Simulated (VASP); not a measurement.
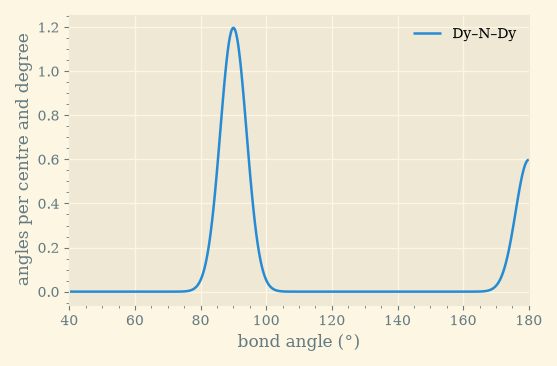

Bond-angle distributions computed from the structure of DyN; each angle is a Gaussian of σ = 4.0°. Bonds counted: Dy–N up to 3.14 Å. Structure used: coordinates from a relaxation with VASP 6.6.1, VASP Kohn-Sham DFT of a periodic cell, RPBE, VASP PAW PBE potentials, recommended.

Where do the angles cluster?

Dy–N–Dy: 90° (12 per centre); 180° (3 per centre)

What coordination geometry do the angles point to, counting the bonds named above alone?

N has 6 Dy neighbours in an octahedral arrangement.

The structure has space group Fm-3m (No. 225); other forms of this composition would give other results.

The RPBE cell relaxation behind this (2 atoms in its input) took 3.1 min on one MPI rank of Intel Xeon 6975P-C (Granite Rapids). Launch command: `mpirun -np 1 vasp_std > vasp.out`. The host was shared with other jobs, which can slow a run.
